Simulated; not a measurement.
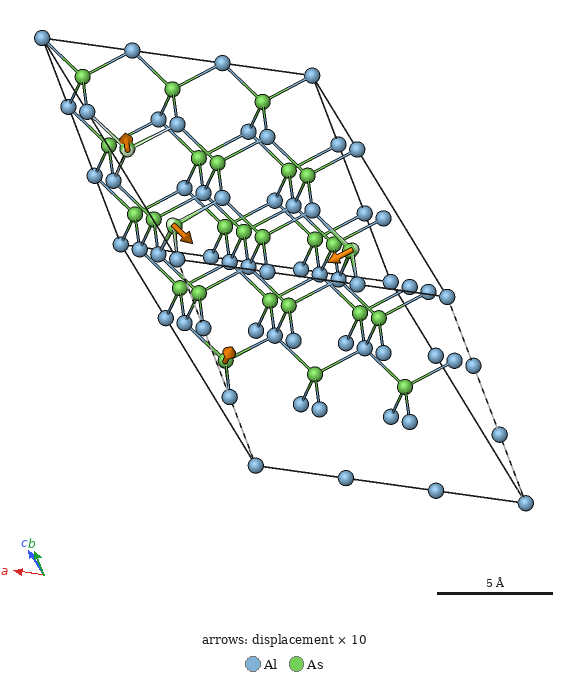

A relaxation of a defect cell of composition Al26As27 (coarse preliminary run). The starting structure is drawn faded, the final one solid; orange arrows show the displacements, magnified 10 times.

Style: ball-and-stick. Shown: the cell of the calculation, from a free direction.

Case: Al vacancy (site a), charge +0, atoms relaxed at the host's cell.

All numbers below come from an electronic-structure code, DFT PBE, scalar-relativistic, plane waves, PAW. Set-up: plane-wave cutoff 420 eV; k-point mesh 1 × 1 × 1; occupations gaussian; smearing width 0.01 eV; collinear spin; atoms relaxed in a fixed cell; force threshold 0.025 eV/Å; at most 45 steps.

### Atoms of which element are displaced furthest, and by how much?

Arsenic: up to 0.13 Å, against 0.01 Å for aluminium.

### What did the optimiser do to the structure, and how much energy did it gain?

The largest moves, 0.13 Å, are those of As atoms. Largest moves by element: As 0.13 Å, Al 0.01 Å. The lattice vectors keep their values. Near-neighbour distances that change, for instance: Al–As 2.480 → 2.445 Å, Al–As 2.480 → 2.489 Å. Among the angles between lasting bonds that change: As–Al–As 109.5° → 106.2°, Al–As–Al 109.5° → 112.3°. Over 2 geometry steps the energy falls by 94.4 meV per cell of the calculation. Largest force component: 0.2 eV/Å at the start, 0.015 eV/Å at the end.

The PBE relaxation behind this (53 atoms in its input) needed 43 s (wall time) on 4 threads of virtual AMD Turin (Zen 5), with a peak memory of 2.5 GiB. Launch command: `dft run input.yaml --threads 4 --pin off --max-ram 10240MiB --backend cpu --events-out ev --progress --plain --runs-dir out`. The machine was shared with other jobs. The program was a development build.
